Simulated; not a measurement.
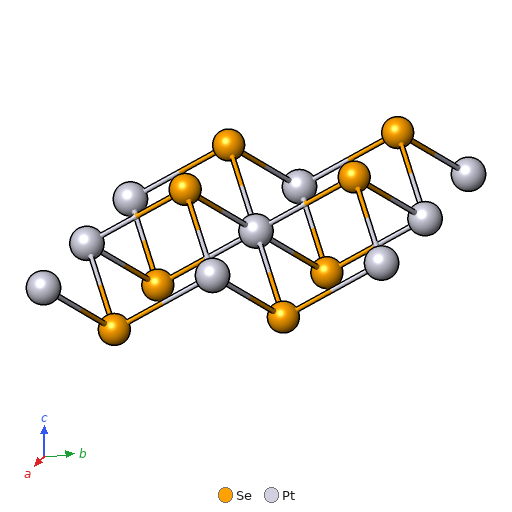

System: PtSe₂ (a slab or sheet, periodic in two directions). The picture shows the slab (repeated in the plane, vacuum cut away).

Structure:
```
CELL_PARAMETERS angstrom
3.70690 0.00000 0.00000
-1.85340 3.21020 0.00000
0.00000 0.00000 31.12160
ATOMIC_POSITIONS crystal
Se 0.66667 0.33333 0.45743
Pt 0.00000 0.00000 0.50000
Se 0.33333 0.66667 0.54257
```

Calculation: a free-standing sheet under strain in its plane, atoms relaxed at each strain, energy counts from the given unstrained cell, the sheet is isolated along c, plane waves with PAW datasets, Γ-centred k mesh. Level: PBE with D3(BJ), no spin polarisation.

wave cutoff 420 eV; k mesh 12×12×1; occupations Gaussian; smearing width 0.02 eV; boundary isolated; strain kind biaxial.

Describe the result: the energy change against strain. The strain takes the values −4, −2, 0, 2, 4, 7 %.

The energy rises on both sides of the starting structure, which is therefore the lowest of these points. The energy change is 114 meV/cell at strain −4 % and 311 meV/cell at 7 %; the lowest computed point is at strain 0 % (0 meV/cell), and no other minimum shows.

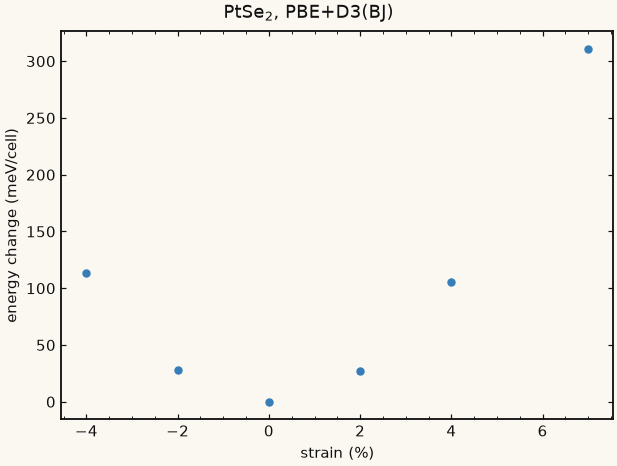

Note: xc potential rough in thin density.

Wall times with 3 atoms in the input: PBE+D3(BJ) relaxation (5 runs), 23 to 36 s each on 2 threads of Arm Neoverse V2; PBE+D3(BJ) cell relaxation, 72 s on 2 threads of Arm Neoverse N1. The times give a sense of scale, and aren't a controlled comparison. The hosts were shared, so the times are rough. The program was a development build.
